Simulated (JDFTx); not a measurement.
Geometry relaxation of ZrO$_{2}$

ZrO$_{2}$ (3 atoms in the cell), computed with Kohn-Sham DFT of a periodic cell, PBE with D3, PseudoDojo-SR-PBE-0.5-standard, no spin polarisation (JDFTx 1.7.0 (patched build)).

The structure derives from a Materials Project entry.

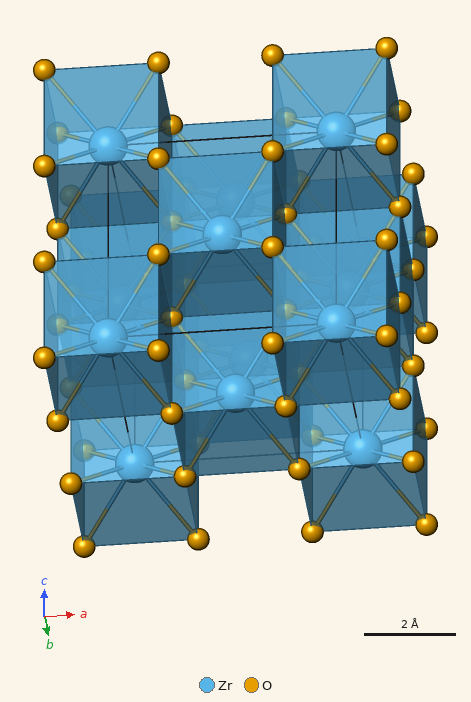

Fig. 1: The starting structure (polyhedral view of the cell 4 times as large as that of the calculation, set on its symmetry axes, seen at an oblique angle; polyhedra are completed across the faces of the cell).

### Input file
```
lattice \
    0.0000000000     4.8094903812     4.8094903812 \
    4.8094903812     0.0000000000     4.8094903812 \
    4.8094903812     4.8094903812     0.0000000000
coords-type Lattice
ion Zr     0.0000000000     0.0000000000     0.0000000000 1
ion O      0.7500000000     0.7500000000     0.7500000000 1
ion O      0.2500000000     0.2500000000     0.2500000000 1

ion-species pseudo/Zr.upf
ion-species pseudo/O.upf
elec-cutoff 42 336
elec-ex-corr gga-PBE
van-der-waals D3
kpoint-folding 9 9 9
elec-smearing Fermi 0.0018374661
elec-n-bands 18
electronic-SCF nIterations 100 energyDiffThreshold 1e-09
electronic-minimize nIterations 30 energyDiffThreshold 1e-7
forces-output-coords Cartesian
lattice-minimize nIterations 40 energyDiffThreshold 1e-6

dump-name run.$VAR
dump End Ecomponents EigStats BandEigs Kpoints Forces Stress
```

Launched with:
```bash
jdftx -c 1 -i ZrO2.in -o ZrO2.out
```

### What the program printed
```
*************** JDFTx 1.7.0 (patched build) ***************

Input parsed successfully to the following command list (including defaults):
[... the input with its defaults ...]

---------- Setting up symmetries ----------

Found 48 point-group symmetries of the bravais lattice
Found 48 space-group symmetries with basis
Applied RMS atom displacement 0 bohrs to make symmetries exact.

---------- Initializing the Grid ----------
R =
[            0      4.80949      4.80949  ]
[      4.80949            0      4.80949  ]
[      4.80949      4.80949            0  ]
unit cell volume = 222.499
G =
[  -0.653207   0.653207   0.653207  ]
[   0.653207  -0.653207   0.653207  ]
[   0.653207   0.653207  -0.653207  ]
Minimum fftbox size, Smin = [  60  60  60  ]
Chosen fftbox size, S = [  60  60  60  ]

---------- Initializing tighter grid for wavefunction operations ----------
R =
[            0      4.80949      4.80949  ]
[      4.80949            0      4.80949  ]
[      4.80949      4.80949            0  ]
unit cell volume = 222.499
G =
[  -0.653207   0.653207   0.653207  ]
[   0.653207  -0.653207   0.653207  ]
[   0.653207   0.653207  -0.653207  ]
Minimum fftbox size, Smin = [  40  40  40  ]
Chosen fftbox size, S = [  40  40  40  ]

---------- Exchange Correlation functional ----------
Initalized PBE GGA exchange.
Initalized PBE GGA correlation.

---------- Setting up pseudopotentials ----------
Width of ionic core gaussian charges (only for fluid interactions / plotting) set to 0

Reading pseudopotential file 'pseudo/Zr.upf':
  'Zr' pseudopotential, 'PBE' functional
  Generated using ONCVPSP code by D. R. Hamann
  12 valence electrons, 4 orbitals, 6 projectors, 1001 radial grid points, with lMax = 2
    4S    l: 0   occupation:  2.0   eigenvalue: -2.003021
    4P    l: 1   occupation:  6.0   eigenvalue: -1.192945
    4D    l: 2   occupation:  2.0   eigenvalue: -0.132262
    5S    l: 0   occupation:  2.0   eigenvalue: -0.163149
  Core radius for overlap checks: 1.48 bohrs.

Reading pseudopotential file 'pseudo/O.upf':
  'O' pseudopotential, 'PBE' functional
  Generated using ONCVPSP code by D. R. Hamann
  6 valence electrons, 2 orbitals, 5 projectors, 936 radial grid points, with lMax = 2
    2S    l: 0   occupation:  2.0   eigenvalue: -0.880572
    2P    l: 1   occupation:  4.0   eigenvalue: -0.331869
  Core radius for overlap checks: 1.39 bohrs.

Initialized 2 species with 3 total atoms.

Folded 1 k-points by 9x9x9 to 729 k-points.

---------- Setting up k-points, bands, fillings ----------
Reduced to 35 k-points under symmetry.
Computing the number of bands and number of electrons
Calculating initial fillings.
nElectrons:  24.000000   nBands: 18   nStates: 35

----- Setting up reduced wavefunction bases (one per k-point) -----
average nbasis = 2892.405 , ideal nbasis = 2892.645

Initializing DFT-D3 calculator:
	Parameters set for gga-PBE functional
	s6:  1.000  s_r6:  1.217
	s8:  0.722  s_r8:  1.000
	Per-atom parameters loaded for:
	Zr:  sqrtQ[a0]:  7.434  Rcov[a0]:  2.627  CN: [ 0.00 1.94 3.91 ]
	 O:  sqrtQ[a0]:  2.594  Rcov[a0]:  1.191  CN: [ 0.00 0.99 1.99 ]

---------- Setting up ewald sum ----------
Optimum gaussian width for ewald sums = 2.041649 bohr.
Real space sum over 1331 unit cells with max indices [  5  5  5  ]
Reciprocal space sum over 3375 terms with max indices [  7  7  7  ]

Computing DFT-D3 correction:
# coordination-number Zr 15.407
# coordination-number O 3.966 3.966
# diagonal-C6 Zr 458.69
# diagonal-C6 O 10.37 10.37
EvdW_6 =   -0.009477
EvdW_8 =   -0.011431

---------- Allocating electronic variables ----------
Initializing wave functions:  linear combination of atomic orbitals
Zr pseudo-atom occupations:   s ( 2 2 )  p ( 6 )  d ( 2 )
O pseudo-atom occupations:   s ( 2 )  p ( 4 )
	FillingsUpdate:  mu: +0.633836003  nElectrons: 24.000000
LCAOMinimize: Iter:   0  F: -79.2034495612459040  |grad|_K:  1.012e-02  alpha:  1.000e+00
	FillingsUpdate:  mu: +0.606214530  nElectrons: 24.000000
LCAOMinimize: Iter:   1  F: -79.3387914981692290  |grad|_K:  8.371e-03  alpha:  1.088e-01  linmin: -2.874e-01  cgtest:  9.095e-01
LCAOMinimize: Encountered beta<0, resetting CG.
[... 19 lines of inner loops ...]
LCAOMinimize: Iter:   8  F: -79.5357050554079024  |grad|_K:  3.199e-07  alpha:  3.544e-01  linmin:  1.449e-05  cgtest:  2.584e-04
	FillingsUpdate:  mu: +0.538383896  nElectrons: 24.000000
LCAOMinimize: Iter:   9  F: -79.5357050559486822  |grad|_K:  1.527e-09  alpha:  8.378e-01  linmin:  1.140e-01  cgtest: -3.407e-01
LCAOMinimize: Converged (|Delta F|<1.000000e-06 for 2 iters).

--------- Lattice Minimization ---------

Computing DFT-D3 correction:
# coordination-number Zr 15.407
# coordination-number O 3.966 3.966
# diagonal-C6 Zr 458.69
# diagonal-C6 O 10.37 10.37
EvdW_6 =   -0.009477
EvdW_8 =   -0.011431

-------- Electronic minimization -----------
Will mix electronic density at each iteration.
	FillingsUpdate:  mu: +0.538383896  nElectrons: 24.000000
	FillingsUpdate:  mu: +0.528441309  nElectrons: 24.000000
SCF: Cycle:  0   F: -79.616029426849295   dF: -8.032e-02   |Residual|: 2.027e-01   |deigs|: 2.099e-02
	FillingsUpdate:  mu: +0.490678246  nElectrons: 24.000000
SCF: Cycle:  1   F: -79.640961500681556   dF: -2.493e-02   |Residual|: 4.334e-02   |deigs|: 2.516e-02
	FillingsUpdate:  mu: +0.498539448  nElectrons: 24.000000
SCF: Cycle:  2   F: -79.643555858663191   dF: -2.594e-03   |Residual|: 2.348e-02   |deigs|: 7.704e-03
	FillingsUpdate:  mu: +0.497658492  nElectrons: 24.000000
SCF: Cycle:  3   F: -79.643637491462812   dF: -8.163e-05   |Residual|: 4.209e-03   |deigs|: 2.743e-03
	FillingsUpdate:  mu: +0.497386610  nElectrons: 24.000000
SCF: Cycle:  4   F: -79.643639958424671   dF: -2.467e-06   |Residual|: 1.707e-03   |deigs|: 7.238e-04
	FillingsUpdate:  mu: +0.497721625  nElectrons: 24.000000
SCF: Cycle:  5   F: -79.643643092382803   dF: -3.134e-06   |Residual|: 4.990e-04   |deigs|: 1.949e-04
	FillingsUpdate:  mu: +0.497897486  nElectrons: 24.000000
SCF: Cycle:  6   F: -79.643643230040908   dF: -1.377e-07   |Residual|: 3.980e-04   |deigs|: 1.100e-04
	FillingsUpdate:  mu: +0.497848449  nElectrons: 24.000000
SCF: Cycle:  7   F: -79.643643347713976   dF: -1.177e-07   |Residual|: 1.104e-04   |deigs|: 3.207e-05
	FillingsUpdate:  mu: +0.497828171  nElectrons: 24.000000
SCF: Cycle:  8   F: -79.643643359466978   dF: -1.175e-08   |Residual|: 3.714e-05   |deigs|: 1.552e-05
	FillingsUpdate:  mu: +0.497834106  nElectrons: 24.000000
SCF: Cycle:  9   F: -79.643643360366113   dF: -8.991e-10   |Residual|: 1.525e-05   |deigs|: 8.794e-06
	FillingsUpdate:  mu: +0.497836299  nElectrons: 24.000000
SCF: Cycle: 10   F: -79.643643360602653   dF: -2.365e-10   |Residual|: 3.215e-06   |deigs|: 4.960e-06
SCF: Converged (|Delta E|<1.000000e-09 for 2 iters).

Setting wave functions to eigenvectors of Hamiltonian

Computing DFT-D3 correction:
# coordination-number Zr 15.407
# coordination-number O 3.966 3.966
# diagonal-C6 Zr 458.69
# diagonal-C6 O 10.37 10.37
EvdW_6 =   -0.009477
EvdW_8 =   -0.011431
# Lattice vectors:
R =
[            0      4.80949      4.80949  ]
[      4.80949            0      4.80949  ]
[      4.80949      4.80949            0  ]
unit cell volume = 222.499

# Strain tensor in Cartesian coordinates:
[            0            0            0  ]
[            0            0            0  ]
[            0            0            0  ]

# Stress tensor in Cartesian coordinates [Eh/a0^3]:
[ -2.21961e-06            0            0  ]
[            0 -2.21961e-06            0  ]
[            0            0 -2.21961e-06  ]

# Ionic positions in lattice coordinates:
ion Zr   0.000000000000000   0.000000000000000   0.000000000000000 1
ion O   0.750000000000000   0.750000000000000   0.750000000000000 1
ion O   0.250000000000000   0.250000000000000   0.250000000000000 1

# Forces in Cartesian coordinates:
force Zr  -0.000000000000000   0.000000000000000  -0.000000000000000 1
force O  -0.000000000000000  -0.000000000000000   0.000000000000000 1
force O   0.000000000000000  -0.000000000000000   0.000000000000000 1

# Energy components:
   Eewald =      -67.5616558131758751
       EH =       13.4730187978278000
     Eloc =      -48.1111198656866534
      Enl =        0.1775348206396736
     EvdW =       -0.0209078428540664
      Exc =      -18.4771989256866931
 Exc_core =        4.2839623816740975
       KE =       36.5927230866590634
-------------------------------------
     Etot =      -79.6436433606026526
       TS =        0.0000000000000021
-------------------------------------
        F =      -79.6436433606026526

LatticeMinimize: Iter:   0  F: -79.643643360602653  |grad|_K:  1.412e-04

#--- Lowdin population analysis ---
# oxidation-state Zr +1.486
# oxidation-state O -0.698 -0.698

Computing DFT-D3 correction:
# coordination-number Zr 15.406
# coordination-number O 3.966 3.966
# diagonal-C6 Zr 458.69
# diagonal-C6 O 10.37 10.37
EvdW_6 =   -0.009477
EvdW_8 =   -0.011430

-------- Electronic minimization -----------
Will mix electronic density at each iteration.
	FillingsUpdate:  mu: +0.497836299  nElectrons: 24.000000
	FillingsUpdate:  mu: +0.497817624  nElectrons: 24.000000
SCF: Cycle:  0   F: -79.643643378560938   dF: -1.000e-11   |Residual|: 1.090e-05   |deigs|: 3.074e-06
	FillingsUpdate:  mu: +0.497814720  nElectrons: 24.000000
SCF: Cycle:  1   F: -79.643643379208385   dF: -6.474e-10   |Residual|: 1.193e-05   |deigs|: 5.403e-06
SCF: Converged (|Delta E|<1.000000e-09 for 2 iters).

Setting wave functions to eigenvectors of Hamiltonian

Computing DFT-D3 correction:
# coordination-number Zr 15.406
# coordination-number O 3.966 3.966
# diagonal-C6 Zr 458.69
# diagonal-C6 O 10.37 10.37
EvdW_6 =   -0.009477
EvdW_8 =   -0.011430
LatticeMinimize: 	Wolfe criterion not satisfied: alpha: 1  (E-E0)/|gdotd0|: -0.933692  gdotd/gdotd0: 0.919585 (taking cubic step)

Computing DFT-D3 correction:
# coordination-number Zr 15.405
# coordination-number O 3.966 3.966
# diagonal-C6 Zr 458.69
# diagonal-C6 O 10.37 10.37
EvdW_6 =   -0.009476
EvdW_8 =   -0.011429

-------- Electronic minimization -----------
Will mix electronic density at each iteration.
	FillingsUpdate:  mu: +0.497814720  nElectrons: 24.000000
	FillingsUpdate:  mu: +0.497767749  nElectrons: 24.000000
SCF: Cycle:  0   F: -79.643643405869412   dF: -6.202e-10   |Residual|: 1.668e-06   |deigs|: 1.912e-06
	FillingsUpdate:  mu: +0.497767719  nElectrons: 24.000000
SCF: Cycle:  1   F: -79.643643407465589   dF: -1.596e-09   |Residual|: 1.983e-05   |deigs|: 4.184e-06
	FillingsUpdate:  mu: +0.497767745  nElectrons: 24.000000
SCF: Cycle:  2   F: -79.643643407422985   dF: +4.260e-11   |Residual|: 2.143e-05   |deigs|: 1.746e-06
	FillingsUpdate:  mu: +0.497767781  nElectrons: 24.000000
SCF: Cycle:  3   F: -79.643643407385028   dF: +3.796e-11   |Residual|: 2.220e-05   |deigs|: 9.427e-07
	FillingsUpdate:  mu: +0.497767474  nElectrons: 24.000000
SCF: Cycle:  4   F: -79.643643407467124   dF: -8.210e-11   |Residual|: 2.103e-05   |deigs|: 9.563e-07
	FillingsUpdate:  mu: +0.497766974  nElectrons: 24.000000
SCF: Cycle:  5   F: -79.643643407598262   dF: -1.311e-10   |Residual|: 1.850e-05   |deigs|: 1.134e-06
SCF: Converged (|Delta E|<1.000000e-09 for 2 iters).

Setting wave functions to eigenvectors of Hamiltonian

Computing DFT-D3 correction:
# coordination-number Zr 15.405
# coordination-number O 3.966 3.966
# diagonal-C6 Zr 458.69
# diagonal-C6 O 10.37 10.37
EvdW_6 =   -0.009476
EvdW_8 =   -0.011429
# Lattice vectors:
R =
[            0      4.80968      4.80968  ]
[      4.80968            0      4.80968  ]
[      4.80968      4.80968            0  ]
unit cell volume = 222.525

# Strain tensor in Cartesian coordinates:
[    4.035e-05            0            0  ]
[            0    4.035e-05            0  ]
[            0            0    4.035e-05  ]

# Stress tensor in Cartesian coordinates [Eh/a0^3]:
[ -1.43913e-06            0            0  ]
[            0 -1.43913e-06            0  ]
[            0            0 -1.43913e-06  ]

# Ionic positions in lattice coordinates:
ion Zr  -0.000000000000000  -0.000000000000000   0.000000000000000 1
ion O   0.750000000000000   0.750000000000000   0.750000000000000 1
ion O   0.250000000000000   0.250000000000000   0.250000000000000 1

# Forces in Cartesian coordinates:
force Zr  -0.000000000000000  -0.000000000000000   0.000000000000000 1
force O   0.000000000000000  -0.000000000000000   0.000000000000000 1
force O  -0.000000000000000   0.000000000000000  -0.000000000000000 1

# Energy components:
   Eewald =      -67.5589298101205600
       EH =       13.4739222041922648
     Eloc =      -48.1144135610549171
      Enl =        0.1776692077376028
     EvdW =       -0.0209049390392272
      Exc =      -18.4770357520043511
 Exc_core =        4.2839623822200403
       KE =       36.5920868604708929
-------------------------------------
     Etot =      -79.6436434075982618
       TS =        0.0000000000000021
-------------------------------------
        F =      -79.6436434075982618

LatticeMinimize: Iter:   1  F: -79.643643407598262  |grad|_K:  9.154e-05  alpha:  3.000e+00  linmin: -1.000e+00

#--- Lowdin population analysis ---
# oxidation-state Zr +1.486
# oxidation-state O -0.698 -0.698

Computing DFT-D3 correction:
# coordination-number Zr 15.401
# coordination-number O 3.966 3.966
# diagonal-C6 Zr 458.69
# diagonal-C6 O 10.37 10.37
EvdW_6 =   -0.009474
EvdW_8 =   -0.011426

-------- Electronic minimization -----------
Will mix electronic density at each iteration.
	FillingsUpdate:  mu: +0.497766974  nElectrons: 24.000000
	FillingsUpdate:  mu: +0.497649126  nElectrons: 24.000000
SCF: Cycle:  0   F: -79.643643418640352   dF: -1.208e-08   |Residual|: 6.021e-05   |deigs|: 6.251e-07
	FillingsUpdate:  mu: +0.497634635  nElectrons: 24.000000
SCF: Cycle:  1   F: -79.643643425230479   dF: -6.590e-09   |Residual|: 1.541e-05   |deigs|: 9.472e-06
	FillingsUpdate:  mu: +0.497634477  nElectrons: 24.000000
SCF: Cycle:  2   F: -79.643643425391133   dF: -1.607e-10   |Residual|: 7.856e-06   |deigs|: 6.454e-07
	FillingsUpdate:  mu: +0.497634729  nElectrons: 24.000000
SCF: Cycle:  3   F: -79.643643425418375   dF: -2.724e-11   |Residual|: 6.034e-07   |deigs|: 3.505e-07
SCF: Converged (|Delta E|<1.000000e-09 for 2 iters).

Setting wave functions to eigenvectors of Hamiltonian

Computing DFT-D3 correction:
# coordination-number Zr 15.401
# coordination-number O 3.966 3.966
# diagonal-C6 Zr 458.69
# diagonal-C6 O 10.37 10.37
EvdW_6 =   -0.009474
EvdW_8 =   -0.011426
# Lattice vectors:
R =
[            0      4.81003      4.81003  ]
[      4.81003            0      4.81003  ]
[      4.81003      4.81003            0  ]
unit cell volume = 222.574

# Strain tensor in Cartesian coordinates:
[  0.000112809            0            0  ]
[            0  0.000112809            0  ]
[            0            0  0.000112809  ]

# Stress tensor in Cartesian coordinates [Eh/a0^3]:
[  5.10002e-07            0            0  ]
[            0  5.10002e-07            0  ]
[            0            0  5.10002e-07  ]

# Ionic positions in lattice coordinates:
ion Zr  -0.000000000000000   0.000000000000000  -0.000000000000000 1
ion O   0.750000000000000   0.750000000000000   0.750000000000000 1
ion O   0.250000000000000   0.250000000000000   0.250000000000000 1

# Forces in Cartesian coordinates:
force Zr  -0.000000000000000   0.000000000000000  -0.000000000000000 1
force O   0.000000000000000  -0.000000000000000  -0.000000000000000 1
force O  -0.000000000000000   0.000000000000000  -0.000000000000000 1

# Energy components:
   Eewald =      -67.5540351347142263
       EH =       13.4756867651483230
     Eloc =      -48.1205384970074377
      Enl =        0.1777726522717329
     EvdW =       -0.0208997265001742
      Exc =      -18.4767851419566753
 Exc_core =        4.2839623830910361
       KE =       36.5911932742490364
-------------------------------------
     Etot =      -79.6436434254183752
       TS =        0.0000000000000021
-------------------------------------
        F =      -79.6436434254183752

LatticeMinimize: Iter:   2  F: -79.643643425418375  |grad|_K:  3.245e-05  alpha:  1.000e+00  linmin:  1.000e+00
LatticeMinimize: Converged (|Delta F|<1.000000e-06 for 2 iters).

#--- Lowdin population analysis ---
# oxidation-state Zr +1.486
# oxidation-state O -0.698 -0.698

Dumping 'run.eigStats' ...
	eMin: -1.318488 at state 0 ( [ +0.000000 +0.000000 +0.000000 ] spin 0 )
	HOMO: +0.447011 at state 24 ( [ +0.000000 +0.444444 -0.444444 ] spin 0 )
	mu  : +0.497635
	LUMO: +0.572510 at state 0 ( [ +0.000000 +0.000000 +0.000000 ] spin 0 )
	eMax: +0.935209 at state 24 ( [ +0.000000 +0.444444 -0.444444 ] spin 0 )
	HOMO-LUMO gap: +0.125499
	Optical gap  : +0.143167 at state 0 ( [ +0.000000 +0.000000 +0.000000 ] spin 0 )
Done!
```

### Trajectory as extended XYZ (Å, eV, eV/Å), 3 frames, from step=0 to step=2
```
3
Lattice="0.0000 2.5451 2.5451 2.5451 0.0000 2.5451 2.5451 2.5451 0.0000" Properties=species:S:1:pos:R:3:forces:R:3 step=0 energy=-2167.21394
Zr    0.0000    0.0000    0.0000    0.0000   0.0000   0.0000
O     3.8176    3.8176    3.8176    0.0000   0.0000   0.0000
O     1.2725    1.2725    1.2725    0.0000   0.0000   0.0000
3
Lattice="0.0000 2.5452 2.5452 2.5452 0.0000 2.5452 2.5452 2.5452 0.0000" Properties=species:S:1:pos:R:3:forces:R:3 step=1 energy=-2167.21394
Zr    0.0000    0.0000    0.0000    0.0000   0.0000   0.0000
O     3.8178    3.8178    3.8178    0.0000   0.0000   0.0000
O     1.2726    1.2726    1.2726    0.0000   0.0000   0.0000
3
Lattice="0.0000 2.5454 2.5454 2.5454 0.0000 2.5454 2.5454 2.5454 0.0000" Properties=species:S:1:pos:R:3:forces:R:3 step=2 energy=-2167.21394
Zr    0.0000    0.0000    0.0000    0.0000   0.0000   0.0000
O     3.8180    3.8180    3.8180    0.0000   0.0000   0.0000
O     1.2727    1.2727    1.2727    0.0000   0.0000   0.0000
```

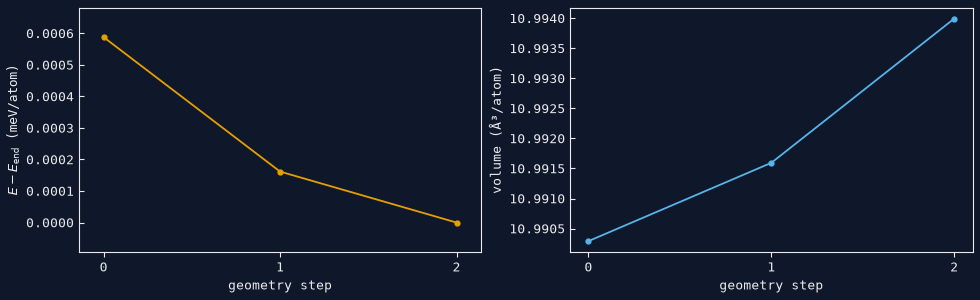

Fig. 2: Progress of the relaxation, step by step (steps are counted from 0). No atom moves by more than 0.005 Å. The cell doesn't change. The space group stays Fm-3m (No. 225). Over 2 geometry steps the energy falls by next to nothing (0.0 meV per atom). All forces vanish by symmetry, so only the cell relaxes.

### Key numbers

| quantity | value |
| --- | --- |
| outcome | converged |
| space group (tolerance 0.01 Å) | Fm-3m (225) |
| electrons treated | 24 |
| free energy | −2167.2139 eV |
| gap on the k-point mesh | 3.41 eV |
| pressure | −0.01 GPa |
| final volume | 32.98 Å³ |
| largest force (length of the vector) at the end | under 0.001 eV/Å |
| final cell | a = 3.600 Å, b = 3.600 Å, c = 3.600 Å, α = 60.00°, β = 60.00°, γ = 60.00° |
| hardware | 1 thread of Arm Neoverse V2, 24 GiB of memory available, shared host |
| wall time | 2 min |
| peak memory | 0.16 GiB |
